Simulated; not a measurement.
SrHgO2, space group R-3m:H (No. 166), a = 3.894 Å, b = 3.894 Å, c = 19.114 Å, α = 90.00°, β = 90.00°, γ = 120.00°

```csv
site,Wyckoff,x,y,z
Sr,3b,0.6667,0.3333,0.8333
Hg,3a,0.0000,0.0000,0.0000
O,6c,0.3333,0.6667,0.7703
```

Source: the end point of a relaxation with DFT PBE, scalar-relativistic, plane waves, PAW.

> Describe the coordination of Sr.

SrO6: a clearly distorted octahedron (coordination number 6, S = 1.52; next best trigonal prism, S = 16.8). Bonds: 6 × Sr–O 2.55 Å. The next neighbour, not counted, lies at 3.89 Å.

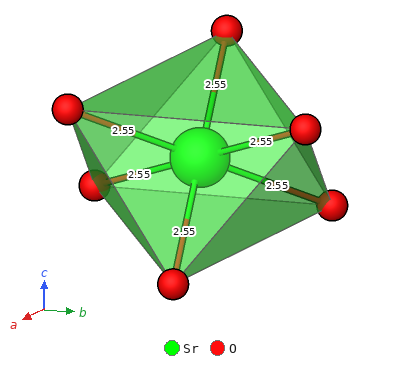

The polyhedron about Sr. Shape measures S are computed against regular polyhedra or, for capped shapes, the nearer of the equal-edge and equal-bond forms.

Time and hardware: the PBE cell relaxation behind this (4 atoms in its input) took 48 s of wall time on one thread (processor not recorded). The program was a development build.
